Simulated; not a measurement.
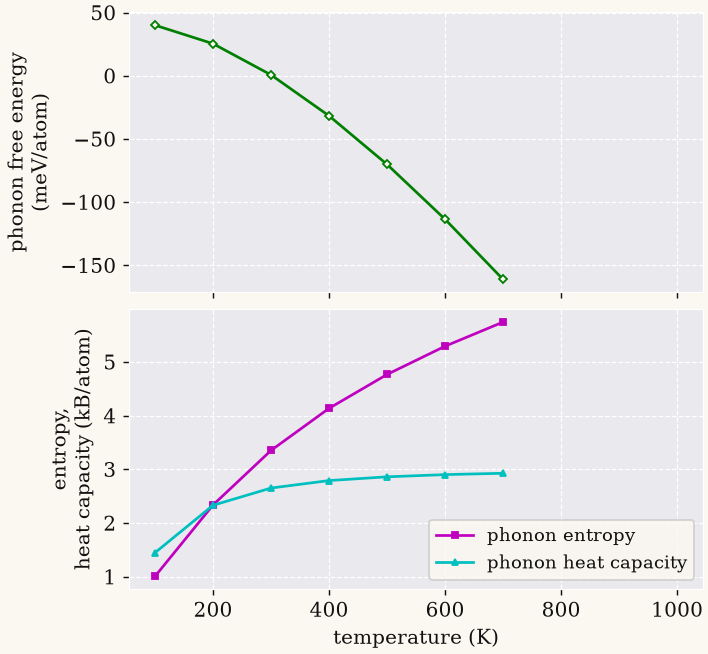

The figure shows the phonon free energy, phonon entropy and phonon heat capacity against temperature for La₂O₃, space group P6/mmm (No. 191).

Cell as given: a = 6.302 Å, b = 6.302 Å, c = 3.252 Å, α = 90.00°, β = 90.00°, γ = 120.00°; 5 atoms.

Computed with an electronic-structure code: plane-wave density functional theory, PAW datasets, Gaussian smearing 0.05 eV: harmonic lattice thermodynamics at fixed volume from displacements in the supercell given; kB is Boltzmann's constant. Level: PBEsol, no spin polarisation.

```tsv
setting	value
PAW set	soft_2
wave cutoff	420 eV
k mesh of unit cell	4×4×9
supercell	(2, 2, 3)
```

The points at temperature 800 K, 900 K and 1000 K are left out of the plot. What values does the calculation give there?

```
temperature (K)  phonon free energy (meV/atom)  phonon entropy (kB/atom)  phonon heat capacity (kB/atom)
            800                           -212                     6.137                           2.944
            900                           -267                     6.484                           2.956
           1000                           -324                     6.796                           2.964
```

Run time: the PBEsol phonon run behind this took 6.9 min (wall time) on 4 threads of Intel Xeon Platinum 8259CL (Skylake/Cascade Lake), with a peak memory of 7 GiB. Command: `dft run input.yaml --threads 4 --pin off --max-ram 8192MiB --backend cpu --events-out ev --progress --plain --runs-dir out`. The host was shared with other jobs. The program was a development build.
